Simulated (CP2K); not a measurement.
## A series of single points on CoO

System: CoO (2 atoms in the cell).
Method: Kohn-Sham DFT of a periodic cell, PBE, GTH-PBE with UZH-TZVP basis, spin-polarised (CP2K 2026.2).

The 6 runs differ only in the geometry, by an even scaling of the cell at fixed fractional positions. The structure derives from a Materials Project entry.

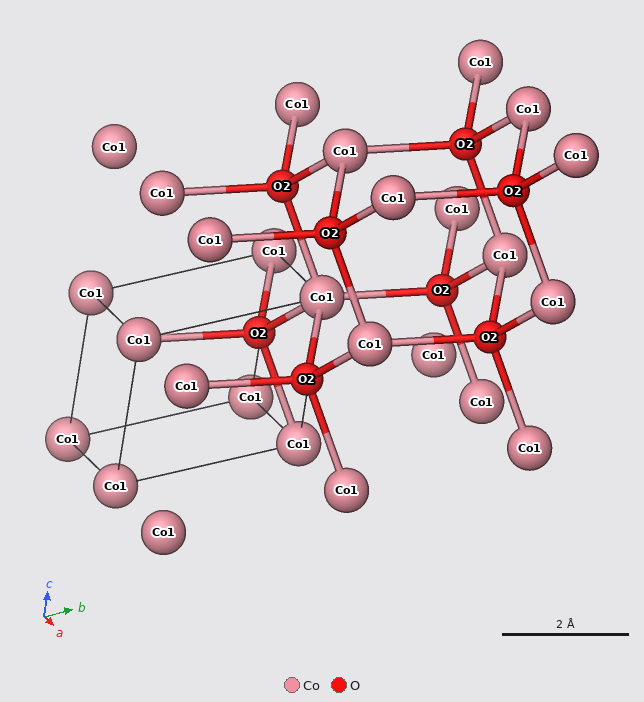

Figure 1. The structure of run 4 (ball-and-stick view of the cell of the calculation, repeated 2 × 2 × 2, seen slightly off an axis; atoms are numbered from 1 in the order of the input).

**Input of run 4**
```
&GLOBAL
  PROJECT coo_eos
  RUN_TYPE ENERGY_FORCE
  PRINT_LEVEL LOW
&END GLOBAL
&FORCE_EVAL
  METHOD QS
  STRESS_TENSOR ANALYTICAL
  &DFT
    BASIS_SET_FILE_NAME BASIS_MOLOPT_UZH
    POTENTIAL_FILE_NAME POTENTIAL_UZH
    UKS T
    MULTIPLICITY 4
    WFN_RESTART_FILE_NAME previous-RESTART.kp
    &MGRID
      CUTOFF 850
      REL_CUTOFF 60
      NGRIDS 5
    &END MGRID
    &QS
      METHOD GPW
      EPS_DEFAULT 1.0E-10
    &END QS
    &KPOINTS
      SCHEME MONKHORST-PACK 10 10 10
      GAMMA_CENTERED T
      SYMMETRY T
      SYMMETRY_BACKEND SPGLIB
    &END KPOINTS
    &SCF
      SCF_GUESS RESTART
      EPS_SCF 1.0E-6
      MAX_SCF 150
      ADDED_MOS 13 16
      CHOLESKY OFF
      EPS_EIGVAL 1.0E-7
      &DIAGONALIZATION ON
        ALGORITHM STANDARD
      &END DIAGONALIZATION
      &MIXING ON
        METHOD BROYDEN_MIXING
        ALPHA 0.2
        BETA 1.5
        NBUFFER 10
      &END MIXING
      &SMEAR ON
        METHOD FERMI_DIRAC
        ELECTRONIC_TEMPERATURE 580.23
      &END SMEAR
    &END SCF
    &XC
      &XC_FUNCTIONAL
        &GGA_X_PBE
        &END GGA_X_PBE
        &GGA_C_PBE
        &END GGA_C_PBE
      &END XC_FUNCTIONAL
    &END XC
    &PRINT
      &KPOINTS ON
      &END KPOINTS
      &MULLIKEN ON
      &END MULLIKEN
      &MO ON
        ENERGIES T
        OCCUPATION_NUMBERS T
        &EACH
          QS_SCF 0
        &END EACH
        ADD_LAST NUMERIC
      &END MO
    &END PRINT
  &END DFT
  &SUBSYS
    &CELL
      A 3.1847455500 0.0000000000 0.0000000000
      B 1.5511937316 2.7814388768 0.0000000000
      C 1.5511937316 0.9110231981 2.6280104561
      PERIODIC XYZ
    &END CELL
    &COORD
      SCALED
      Co  0.9989783200 0.9989783200 0.9989783200
      O   0.7510210300 0.7510210300 0.7510210300
    &END COORD
    &KIND Co
      BASIS_SET TZVP-MOLOPT-PBE-GTH-q17
      POTENTIAL GTH-PBE-q17
      MAGNETIZATION 2.0
    &END KIND
    &KIND O
      BASIS_SET TZVP-MOLOPT-PBE-GTH-q6
      POTENTIAL GTH-PBE-q6
    &END KIND
    &PRINT
      &ATOMIC_COORDINATES ON
      &END ATOMIC_COORDINATES
      &CELL ON
      &END CELL
      &SYMMETRY ON
      &END SYMMETRY
    &END PRINT
  &END SUBSYS
  &PRINT
    &FORCES ON
    &END FORCES
    &STRESS_TENSOR ON
    &END STRESS_TENSOR
  &END PRINT
&END FORCE_EVAL
```

Command:
```bash
OMP_NUM_THREADS=1 cp2k.psmp -i coo_eos.inp -o coo_eos.out
```

Lattice vectors (Å) and fractional positions of run 4:
```
   3.184746    0.000000    0.000000
   1.551194    2.781439    0.000000
   1.551194    0.911023    2.628010
Co  0.998978  0.998978  0.998978
O   0.751021  0.751021  0.751021
```

Run 3 differs from it as follows:
```diff
-      A 3.1847455500 0.0000000000 0.0000000000
-      B 1.5511937316 2.7814388768 0.0000000000
-      C 1.5511937316 0.9110231981 2.6280104561
+      A 3.1425585224 0.0000000000 0.0000000000
+      B 1.5306456998 2.7445942884 0.0000000000
+      C 1.5306456998 0.8989552447 2.5931982716
```

**Results, with one run withheld**

```csv
run,volume per atom (Å³),"free energy per atom, from the lowest run given (meV)",pressure (GPa)
1,10.727,34.14,12.21
2,10.955,19.10,8.95
3,11.183,?,?
4,11.640,0.00,0.33
5,11.868,1.27,−2.08
6,12.096,5.83,−4.28
```

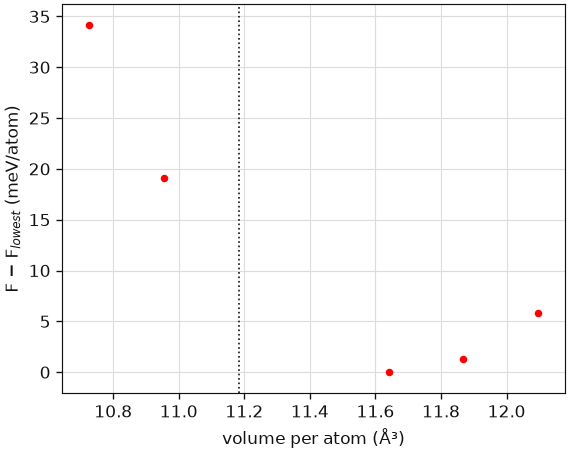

Figure 2. Free energy per atom of the runs given; the dotted line marks run 3.

Fit the runs given and predict run 3.

A cubic polynomial in V^(−2/3) (the Birch–Murnaghan form), fitted to the 5 runs given, misses them by at most 0.01 meV per atom. With x = V^(−2/3) − 0.19700 Å⁻², it reads F = 1.9143 + 1458.4 x + 2.7216e+05 x² − 6.5948e+05 x³ (meV per atom). At run 3 it gives 8.62 meV per atom, and the run itself gives 8.58. The slope of the fit gives a pressure −dF/dV of 5.84 GPa there, and the run prints 5.85 GPa. The fit has its minimum at 11.672 Å³ per atom, where V d²F/dV² gives 128 GPa. Cell shape and fractional positions are held, so this is the stiffness under even scaling; the relaxed bulk modulus wasn't computed.

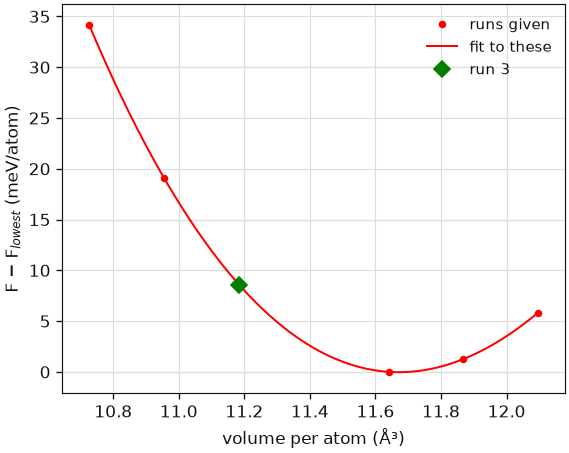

Figure 3. The fit and the withheld run.

**Some lines of the output (run 3)**
```
[...]
 CELL| Volume [angstrom^3]:                                            22.366460
 CELL_REF| Volume [angstrom^3]:                                        22.366460
                        Smear method:                                FERMI_DIRAC
  Step     Update method      Time    Convergence         Total energy    Change
  Fermi energy:                                                 0.31761034586873
  Total energy:                                              -161.38798667799054
  Total energy (extrapolated to T->0):                       -161.38775733426519
 MO| E(Fermi):            0.317610 a.u.          8.642617 eV
```

Run times: 6 timed runs behind this (PBE single point; inputs of 2 atoms) took 2.5 to 11 min of wall time each (median 3.7 min), on one thread of Arm Neoverse V1. The hosts were shared, so the times are rough.
